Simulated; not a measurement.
**Geometry relaxation of W (part 1 of 3)**

System: W (slab, 16 atoms in the cell).
Method: DFT PBE+D3(BJ), scalar-relativistic, plane waves, PAW, no spin polarisation.

The structure derives from an entry of the Crystallography Open Database. The input holds or restrains some coordinates. Figures and captions count atoms from 1; the log counts them from 0 in places.

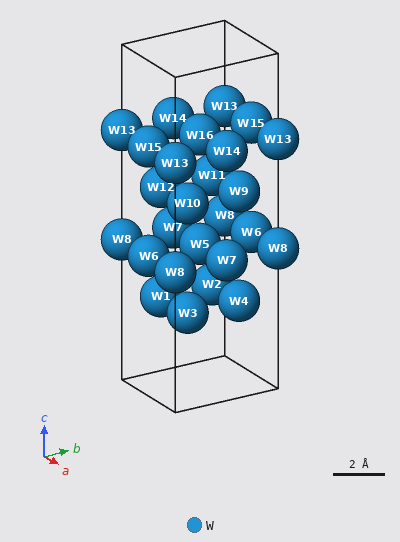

**Figure 1.** The structure as given in the input (spheres-only view of the cell of the calculation, with the vacuum cut short, seen slightly off an axis; atoms are numbered from 1 in the order of the input). An atom can appear more than once, as a periodic image.

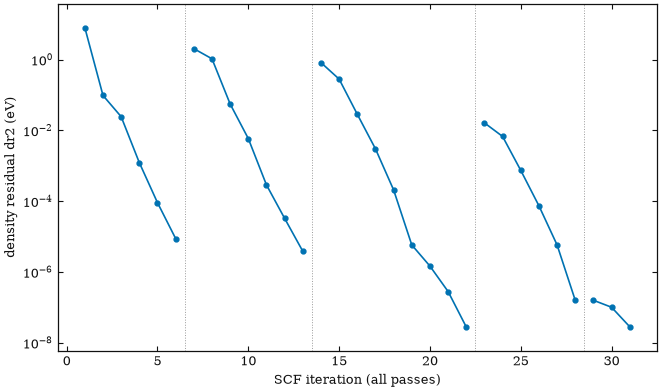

**Figure 2.** Convergence of the self-consistent field: density residual dr2 against the SCF iteration. The dotted lines part the SCF passes of the relaxation: geometry steps, rejected trials and re-solves on a re-selected basis. The 5 passes take 3 to 9 iterations each, 31 in all.

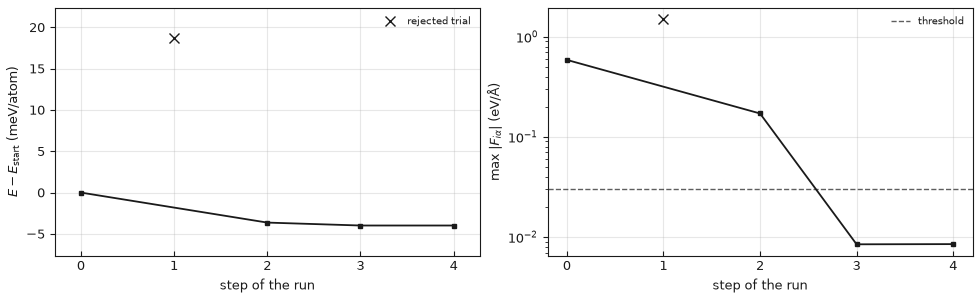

**Figure 3.** Progress of the restrained relaxation, step by step (the first geometry is step 0 here and step 1 in the log).

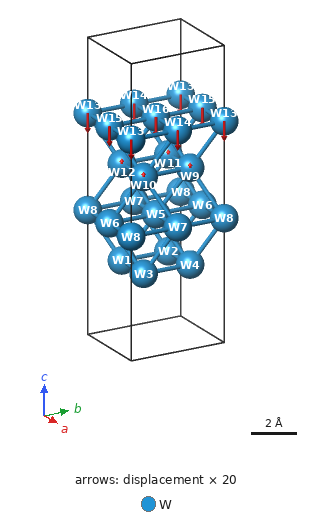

**Figure 4.** The starting structure with the displacements as red arrows, magnified 20 times (ball-and-stick view of the cell of the calculation, with the vacuum cut short, seen slightly off an axis). After 4 geometry steps the energy has fallen by 4.0 meV per atom. The largest force component left free by the constraints goes from 0.59 to 0.0085 eV/Å. The line search rejected the trial step at point 1 (counted from 0) and went back. The largest moves, 0.047 Å, are those of W13, W14, W15 and W16. The cell doesn't change. Among the contacts that change: W10–W14 2.736 → 2.688 Å, W5–W12 2.736 → 2.746 Å. (Atoms are counted from 1 in the order of the input.)

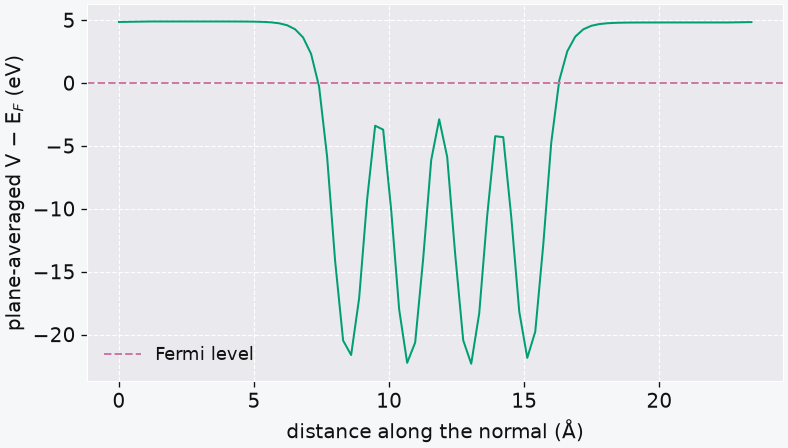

**Figure 5.** Plane average of the electrostatic potential energy of an electron across the cell, from the Fermi level. The vacuum level lies 4.82 eV above the Fermi level on the upper side and 4.90 eV on the lower.

The input that produced these results follows, with the program's output.

Input:
```yaml
crystal:
  lattice:
    - [5.4723966476, 0.0, 0.0]
    - [-1.8241322159, 5.1594250385, 0.0]
    - [0.0, 0.0, 23.7022897284]
  atoms:
    - { symbol: W, position: [0.25, 0.25, 0.3586151421] }
    - { symbol: W, position: [0.25, 0.75, 0.3586151421] }
    - { symbol: W, position: [0.75, 0.25, 0.3586151421] }
    - { symbol: W, position: [0.75, 0.75, 0.3586151421] }
    - { symbol: W, position: [0.5, 0.5, 0.452871714] }
    - { symbol: W, position: [0.5, 0.0, 0.452871714] }
    - { symbol: W, position: [0.0, 0.5, 0.452871714] }
    - { symbol: W, position: [0.0, 0.0, 0.452871714] }
    - { symbol: W, position: [0.75, 0.75, 0.547128286] }
    - { symbol: W, position: [0.75, 0.25, 0.547128286] }
    - { symbol: W, position: [0.25, 0.75, 0.547128286] }
    - { symbol: W, position: [0.25, 0.25, 0.547128286] }
    - { symbol: W, position: [0.0, 0.0, 0.6413848579] }
    - { symbol: W, position: [0.0, 0.5, 0.6413848579] }
    - { symbol: W, position: [0.5, 0.0, 0.6413848579] }
    - { symbol: W, position: [0.5, 0.5, 0.6413848579] }
basis:
  ecutwfc: 420
kpoints:
  mp_grid: { grid: [6, 6, 1] }
hamiltonian:
  xc: pbe
  dispersion: d3bj
scf:
  occupations: { method: gaussian, width: 0.1 }
output:
  forces: true
  eigenvalues: true
relax:
  adjacent_minimum: "off"
  f_tol: 0.03
  max_steps: 70
  constraints: [{ sites: [0, 1, 2, 3, 4, 5, 6, 7] }]
efield:
  axis: 3
  dipole_correction: true
```

Launch command:
```bash
dft run input.yaml --threads 4 --pin off --max-ram 10240MiB --backend cpu --events-out ev --progress --plain --runs-dir out
```

Output:
```
Engine: dft, x86_64-unknown-linux-gnu
Pseudopotentials: kind: paw
Pseudopotential: W, paw, valence charge 14, recommended cutoff 420 eV (normal), W.paw
Functional definition: PBE
  parameter kappa = 0.804
  parameter beta = 0.06672455060314922
  exchange = pbe_x(kappa = kappa, mu = beta*pi^2/3)
  correlation = pbe_c(beta = beta)
Crystal: 16 atoms, lattice volume = 669.220 Å³
Basis set: ecut = 420 eV, 13103 PW (Γ), exchange–correlation on 80×80×320 points (8 copies of the dense FFT grid, shifted against one another)
Bands: 135, of which v1, the nominal top of the filled ones, is band 112 counted from 1 (111 counted from 0)
Symmetry: 16 space group operations
k-points: 13 of 36
Non-local potential: W, projectors of the file, l = 0: 3, l = 1: 2, l = 2: 2, l = 3: 1
PAW form: soft (Blöchl's): semilocal exchange-correlation on the pseudo side does not see the compensation charge
PAW one-centre angular grid: W, 590 points (default); XC on 64 Gauss nodes
Initial density: superposition of atomic densities (neutral atoms: chi_scale 0, normalization atom), corrected by the library's trained network
Initial wavefunctions: pseudopotential atomic-orbital guess
Functional: x = pbe(κ = 0.804, μ = 0.2195149727645171), c = pbe(β = 0.06672455060314922)
SCF iter   1: F=—  HF=-166153.967757 eV  |F-HF|=—  |Δ(HF+E_count)|=         —  Δρ=1.00e-2  dr2=8.04e0  ethr=1.77e-3  p=0.000 e·Å  D=1.77e-13 V/Å  ΔV_dip=-0.00 eV  dr2_dipole=4.93e-9  V_vac-E_F(+/−)=5.04/5.04 eV  ⟨swp⟩=9.4  Hψ=8877  notcnv=0
efield: sawtooth ramp at fractional position 0.9500 (placed from the atoms, in the widest stretch of the axis that holds none; the zero of the levels goes with the place), width 0.1000; the density the first Hamiltonian is built on has a dipole p = 0.000 e·Å; the dipole correction subtracts the counter field D = 1.77e-13 V/Å, which shifts the + side's vacuum level by -0.00 eV against the − side's; the planar-averaged density in the ramp window peaks in size at 3.0e-5 e/Å³
preconditioner: auto → LDOS  [metal: Δε(μ)=0.044 eV  Ē_g=4.589 eV  σ=0.100 eV  W_gap=0.24  n_scr=120 (ndim 8)  ℏωp=14.1 eV  f_vac=0.544  D(μ)=15.16/eV (n_scr^D=94)  β→1.0]
SCF iter   2: F=—  HF=-166153.597920 eV  |F-HF|=—  |Δ(HF+E_count)|=   3.70e-1  Δρ=2.72e-3  dr2=9.75e-2  ethr=1.77e-3  p=0.000 e·Å  D=9.96e-7 V/Å  ΔV_dip=-0.00 eV  dr2_dipole=8.08e-11  V_vac-E_F(+/−)=4.92/4.92 eV  ⟨swp⟩=2.4  Hψ=2136  notcnv=0  defer=119
SCF iter   3: F=—  HF=-166153.598345 eV  |F-HF|=—  |Δ(HF+E_count)|=   4.25e-4  Δρ=8.82e-4  dr2=2.45e-2  ethr=4.35e-5  p=0.000 e·Å  D=5.17e-8 V/Å  ΔV_dip=-0.00 eV  dr2_dipole=4.01e-9  V_vac-E_F(+/−)=4.89/4.89 eV  ⟨swp⟩=3.8  Hψ=3697  notcnv=0  defer=166
SCF iter   4: F=—  HF=-166153.597032 eV  |F-HF|=—  |Δ(HF+E_count)|=   1.31e-3  Δρ=2.25e-4  dr2=1.23e-3  ethr=1.10e-5  p=-0.000 e·Å  D=-2.57e-7 V/Å  ΔV_dip=0.00 eV  dr2_dipole=2.50e-9  V_vac-E_F(+/−)=4.89/4.89 eV  ⟨swp⟩=2.0  Hψ=2133  notcnv=0  defer=166
SCF iter   5: F=—  HF=-166153.597137 eV  |F-HF|=—  |Δ(HF+E_count)|=   1.04e-4  Δρ=7.87e-5  dr2=9.10e-5  ethr=5.48e-7  p=0.000 e·Å  D=4.21e-8 V/Å  ΔV_dip=-0.00 eV  dr2_dipole=8.23e-10  V_vac-E_F(+/−)=4.88/4.88 eV  ⟨swp⟩=3.7  Hψ=3469  notcnv=0  defer=140
SCF iter   6: F=-166153.597151 eV  HF=-166153.597150 eV  |F-HF|=9.35e-7  |Δ(HF+E_count)|=   1.33e-5  Δρ=2.19e-5  dr2=8.82e-6  ethr=1.00e-8  p=0.000 e·Å  D=5.42e-8 V/Å  ΔV_dip=-0.00 eV  dr2_dipole=1.50e-10  V_vac-E_F(+/−)=4.88/4.88 eV  ⟨swp⟩=15.5  Hψ=9653  notcnv=0
SCF 1 converged in 6 iterations: F = -166153.597151 eV  dr2 = 8.82e-6
  greatest PAW one-centre occupation: 1.000 electrons in one spin orbital (limit 2), on the W atom at site 3 (counted from 0), in its partial waves of l = 0
relax step   1: F+E_penalty+E_count = -166153.59715081 eV  Δ(F+E_penalty+E_count) = +0.000e0 eV  max|allowed force component| = 5.880e-1 eV/Å  Δτ_max = 0.0000 Å  (6 SCF iters, dr2 threshold 2.25e-5 eV, accepted)
Initial density: handed on by an earlier stage of this run
Initial wavefunctions: those handed on with the density
iter 1 solved again at ethr=8.92e-4 eV; its pass at ethr=3.10e-3 eV (dr2=2.00e0 eV) is discarded
SCF iter   1: F=—  HF=-166153.547487 eV  |F-HF|=—  |Δ(HF+E_count)|=         —  Δρ=9.59e-3  dr2=2.05e0  ethr=8.92e-4  p=0.000 e·Å  D=4.91e-7 V/Å  ΔV_dip=-0.00 eV  dr2_dipole=2.16e-2  V_vac-E_F(+/−)=4.90/4.90 eV  ⟨swp⟩=2.0  Hψ=6501  notcnv=0  defer=92
efield: sawtooth ramp at fractional position 0.9500 (handed on by an earlier solve), width 0.1000; the density the first Hamiltonian is built on has a dipole p = 0.000 e·Å; the dipole correction subtracts the counter field D = 4.91e-7 V/Å, which shifts the + side's vacuum level by -0.00 eV against the − side's; the planar-averaged density in the ramp window peaks in size at 2.1e-6 e/Å³
preconditioner: auto → LDOS  [metal: Δε(μ)=0.006 eV  Ē_g=4.685 eV  σ=0.100 eV  W_gap=0.03  n_scr=120 (ndim 8)  ℏωp=14.1 eV  f_vac=0.552  D(μ)=13.89/eV (n_scr^D=80)  β→1.0]
SCF iter   2: F=—  HF=-166153.437443 eV  |F-HF|=—  |Δ(HF+E_count)|=   1.10e-1  Δρ=5.99e-3  dr2=1.06e0  ethr=8.92e-4  p=0.044 e·Å  D=1.19e-2 V/Å  ΔV_dip=-0.28 eV  dr2_dipole=5.31e-2  V_vac-E_F(+/−)=4.65/4.93 eV  ⟨swp⟩=3.2  Hψ=3079  notcnv=0  defer=92
SCF iter   3: F=—  HF=-166153.306092 eV  |F-HF|=—  |Δ(HF+E_count)|=   1.31e-1  Δρ=1.60e-3  dr2=5.60e-2  ethr=4.74e-4  p=0.031 e·Å  D=8.35e-3 V/Å  ΔV_dip=-0.20 eV  dr2_dipole=5.49e-3  V_vac-E_F(+/−)=4.73/4.93 eV  ⟨swp⟩=2.0  Hψ=2725  notcnv=0  defer=134
SCF iter   4: F=—  HF=-166153.296329 eV  |F-HF|=—  |Δ(HF+E_count)|=   9.76e-3  Δρ=5.37e-4  dr2=5.90e-3  ethr=2.50e-5  p=0.037 e·Å  D=9.91e-3 V/Å  ΔV_dip=-0.23 eV  dr2_dipole=3.84e-4  V_vac-E_F(+/−)=4.69/4.93 eV  ⟨swp⟩=3.0  Hψ=3277  notcnv=0  defer=159
SCF iter   5: F=—  HF=-166153.296814 eV  |F-HF|=—  |Δ(HF+E_count)|=   4.85e-4  Δρ=1.86e-4  dr2=2.89e-4  ethr=2.63e-6  p=0.039 e·Å  D=1.05e-2 V/Å  ΔV_dip=-0.25 eV  dr2_dipole=1.24e-5  V_vac-E_F(+/−)=4.68/4.93 eV  ⟨swp⟩=2.2  Hψ=2266  notcnv=0  defer=159
SCF iter   6: F=—  HF=-166153.297002 eV  |F-HF|=—  |Δ(HF+E_count)|=   1.88e-4  Δρ=6.53e-5  dr2=3.28e-5  ethr=1.29e-7  p=0.039 e·Å  D=1.06e-2 V/Å  ΔV_dip=-0.25 eV  dr2_dipole=9.89e-8  V_vac-E_F(+/−)=4.68/4.93 eV  ⟨swp⟩=2.8  Hψ=2859  notcnv=0  defer=161
SCF iter   7: F=-166153.297047 eV  HF=-166153.297044 eV  |F-HF|=2.29e-6  |Δ(HF+E_count)|=   4.26e-5  Δρ=2.03e-5  dr2=3.86e-6  ethr=9.65e-9  p=0.040 e·Å  D=1.07e-2 V/Å  ΔV_dip=-0.25 eV  dr2_dipole=2.49e-8  V_vac-E_F(+/−)=4.68/4.93 eV  ⟨swp⟩=15.7  Hψ=9045  notcnv=0
SCF 2 converged in 7 iterations: F = -166153.297047 eV  dr2 = 3.86e-6
relax step   2: F+E_penalty+E_count = -166153.29704667 eV  Δ(F+E_penalty+E_count) = +3.001e-1 eV  max|allowed force component| = 1.514e0 eV/Å  Δτ_max = 0.1580 Å  (7 SCF iters, dr2 threshold 2.16e-5 eV, rejected (line search))
iter 1 solved again at ethr=3.86e-4 eV; its pass at ethr=3.10e-3 eV (dr2=8.65e-1 eV) is discarded
SCF iter   1: F=—  HF=-166153.752031 eV  |F-HF|=—  |Δ(HF+E_count)|=         —  Δρ=5.99e-3  dr2=8.27e-1  ethr=3.86e-4  p=0.040 e·Å  D=1.07e-2 V/Å  ΔV_dip=-0.25 eV  dr2_dipole=2.78e-2  V_vac-E_F(+/−)=4.67/4.93 eV  ⟨swp⟩=2.0  Hψ=5763  notcnv=0  defer=137
efield: sawtooth ramp at fractional position 0.9500 (handed on by an earlier solve), width 0.1000; the density the first Hamiltonian is built on has a dipole p = 0.040 e·Å; the dipole correction subtracts the counter field D = 1.07e-2 V/Å, which shifts the + side's vacuum level by -0.25 eV against the − side's; the planar-averaged density in the ramp window peaks in size at 2.9e-6 e/Å³
preconditioner: auto → LDOS  [metal: Δε(μ)=0.035 eV  Ē_g=4.584 eV  σ=0.100 eV  W_gap=0.20  n_scr=120 (ndim 8)  ℏωp=14.1 eV  f_vac=0.544  D(μ)=15.77/eV (n_scr^D=98)  β→1.0]
SCF iter   2: F=—  HF=-166153.695404 eV  |F-HF|=—  |Δ(HF+E_count)|=   5.66e-2  Δρ=3.39e-3  dr2=2.83e-1  ethr=3.69e-4  p=0.013 e·Å  D=3.57e-3 V/Å  ΔV_dip=-0.08 eV  dr2_dipole=6.56e-3  V_vac-E_F(+/−)=4.82/4.90 eV  ⟨swp⟩=3.2  Hψ=2858  notcnv=0  defer=137
SCF iter   3: F=—  HF=-166153.659737 eV  |F-HF|=—  |Δ(HF+E_count)|=   3.57e-2  Δρ=1.03e-3  dr2=2.87e-2  ethr=1.26e-4  p=0.021 e·Å  D=5.68e-3 V/Å  ΔV_dip=-0.13 eV  dr2_dipole=4.51e-3  V_vac-E_F(+/−)=4.77/4.90 eV  ⟨swp⟩=2.5  Hψ=2769  notcnv=0  defer=139
SCF iter   4: F=—  HF=-166153.654787 eV  |F-HF|=—  |Δ(HF+E_count)|=   4.95e-3  Δρ=2.84e-4  dr2=3.03e-3  ethr=1.28e-5  p=0.017 e·Å  D=4.70e-3 V/Å  ΔV_dip=-0.11 eV  dr2_dipole=9.79e-4  V_vac-E_F(+/−)=4.79/4.90 eV  ⟨swp⟩=3.0  Hψ=3001  notcnv=0  defer=141
SCF iter   5: F=—  HF=-166153.655013 eV  |F-HF|=—  |Δ(HF+E_count)|=   2.26e-4  Δρ=1.02e-4  dr2=2.09e-4  ethr=1.35e-6  p=0.016 e·Å  D=4.26e-3 V/Å  ΔV_dip=-0.10 eV  dr2_dipole=2.17e-5  V_vac-E_F(+/−)=4.80/4.90 eV  ⟨swp⟩=2.0  Hψ=2365  notcnv=0  defer=141
SCF iter   6: F=—  HF=-166153.655029 eV  |F-HF|=—  |Δ(HF+E_count)|=   1.59e-5  Δρ=3.46e-5  dr2=5.83e-6  ethr=9.32e-8  p=0.016 e·Å  D=4.27e-3 V/Å  ΔV_dip=-0.10 eV  dr2_dipole=1.82e-7  V_vac-E_F(+/−)=4.80/4.90 eV  ⟨swp⟩=2.5  Hψ=2476  notcnv=0  defer=141
SCF iter   7: F=—  HF=-166153.655272 eV  |F-HF|=—  |Δ(HF+E_count)|=   2.43e-4  Δρ=1.48e-5  dr2=1.47e-6  ethr=2.60e-9  p=0.016 e·Å  D=4.25e-3 V/Å  ΔV_dip=-0.10 eV  dr2_dipole=1.93e-9  V_vac-E_F(+/−)=4.80/4.90 eV  ⟨swp⟩=3.1  Hψ=3402  notcnv=0  defer=166
SCF iter   8: F=—  HF=-166153.655274 eV  |F-HF|=—  |Δ(HF+E_count)|=   2.43e-6  Δρ=4.39e-6  dr2=2.81e-7  ethr=6.57e-10  p=0.016 e·Å  D=4.26e-3 V/Å  ΔV_dip=-0.10 eV  dr2_dipole=1.00e-7  V_vac-E_F(+/−)=4.80/4.90 eV  ⟨swp⟩=2.5  Hψ=2410  notcnv=0  defer=166
SCF iter   9: F=-166153.655275 eV  HF=-166153.655275 eV  |F-HF|=3.29e-9  |Δ(HF+E_count)|=   2.85e-7  Δρ=1.38e-6  dr2=2.80e-8  ethr=4.46e-11  p=0.016 e·Å  D=4.26e-3 V/Å  ΔV_dip=-0.10 eV  dr2_dipole=5.71e-9  V_vac-E_F(+/−)=4.80/4.90 eV  ⟨swp⟩=15.4  Hψ=8877  notcnv=0
SCF 3 converged in 9 iterations: F = -166153.655275 eV  dr2 = 2.80e-8
relax step   3: F+E_penalty+E_count = -166153.65527471 eV  Δ(F+E_penalty+E_count) = -5.812e-2 eV  max|allowed force component| = 1.714e-1 eV/Å  Δτ_max = 0.0618 Å  (9 SCF iters, accepted)
SCF iter   1: F=—  HF=-166153.662680 eV  |F-HF|=—  |Δ(HF+E_count)|=         —  Δρ=8.45e-4  dr2=1.64e-2  ethr=8.10e-5  p=0.016 e·Å  D=4.26e-3 V/Å  ΔV_dip=-0.10 eV  dr2_dipole=4.53e-4  V_vac-E_F(+/−)=4.80/4.90 eV  ⟨swp⟩=2.4  Hψ=2848  notcnv=0  defer=70
efield: sawtooth ramp at fractional position 0.9500 (handed on by an earlier solve), width 0.1000; the density the first Hamiltonian is built on has a dipole p = 0.016 e·Å; the dipole correction subtracts the counter field D = 4.26e-3 V/Å, which shifts the + side's vacuum level by -0.10 eV against the − side's; the planar-averaged density in the ramp window peaks in size at 2.5e-6 e/Å³
preconditioner: auto → LDOS  [metal: Δε(μ)=0.003 eV  Ē_g=4.582 eV  σ=0.100 eV  W_gap=0.02  n_scr=120 (ndim 8)  ℏωp=14.1 eV  f_vac=0.544  D(μ)=16.30/eV (n_scr^D=98)  β→1.0]
SCF iter   2: F=—  HF=-166153.661458 eV  |F-HF|=—  |Δ(HF+E_count)|=   1.22e-3  Δρ=4.90e-4  dr2=6.77e-3  ethr=7.32e-6  p=0.012 e·Å  D=3.23e-3 V/Å  ΔV_dip=-0.08 eV  dr2_dipole=3.19e-4  V_vac-E_F(+/−)=4.82/4.90 eV  ⟨swp⟩=3.0  Hψ=2774  notcnv=0  defer=71
SCF iter   3: F=—  HF=-166153.660758 eV  |F-HF|=—  |Δ(HF+E_count)|=   7.01e-4  Δρ=1.55e-4  dr2=7.45e-4  ethr=3.02e-6  p=0.013 e·Å  D=3.52e-3 V/Å  ΔV_dip=-0.08 eV  dr2_dipole=1.53e-4  V_vac-E_F(+/−)=4.81/4.90 eV  ⟨swp⟩=3.0  Hψ=2931  notcnv=0  defer=71
SCF iter   4: F=—  HF=-166153.660929 eV  |F-HF|=—  |Δ(HF+E_count)|=   1.71e-4  Δρ=4.28e-5  dr2=7.44e-5  ethr=3.33e-7  p=0.012 e·Å  D=3.38e-3 V/Å  ΔV_dip=-0.08 eV  dr2_dipole=2.70e-5  V_vac-E_F(+/−)=4.82/4.90 eV  ⟨swp⟩=2.8  Hψ=2649  notcnv=0  defer=71
SCF iter   5: F=—  HF=-166153.660937 eV  |F-HF|=—  |Δ(HF+E_count)|=   8.72e-6  Δρ=1.62e-5  dr2=5.82e-6  ethr=3.32e-8  p=0.012 e·Å  D=3.33e-3 V/Å  ΔV_dip=-0.08 eV  dr2_dipole=1.90e-7  V_vac-E_F(+/−)=4.82/4.90 eV  ⟨swp⟩=2.1  Hψ=2393  notcnv=0  defer=71
SCF iter   6: F=-166153.660938 eV  HF=-166153.660938 eV  |F-HF|=4.30e-7  |Δ(HF+E_count)|=   6.35e-7  Δρ=5.65e-6  dr2=1.59e-7  ethr=8.20e-10  p=0.012 e·Å  D=3.34e-3 V/Å  ΔV_dip=-0.08 eV  dr2_dipole=2.36e-9  V_vac-E_F(+/−)=4.82/4.90 eV  ⟨swp⟩=13.1  Hψ=8671  notcnv=0
SCF 4 converged in 6 iterations: F = -166153.660938 eV  dr2 = 1.59e-7
relax step   4: F+E_penalty+E_count = -166153.66093845 eV  Δ(F+E_penalty+E_count) = -5.664e-3 eV  max|allowed force component| = 8.456e-3 eV/Å  Δτ_max = 0.0144 Å  (6 SCF iters, dr2 threshold 1.84e-6 eV, accepted)
iter 1 solved again at ethr=7.14e-11 eV; its pass at ethr=3.10e-3 eV (dr2=1.60e-7 eV) is discarded
```

Time and hardware: a run of the PBE+D3(BJ) relaxation behind this (16 atoms in its input) took 2.2 min of wall time on 4 threads of Intel Xeon Platinum 8375C (Ice Lake), with a peak memory of 2.3 GiB. The host was shared, so the time is rough. The program was a development build.
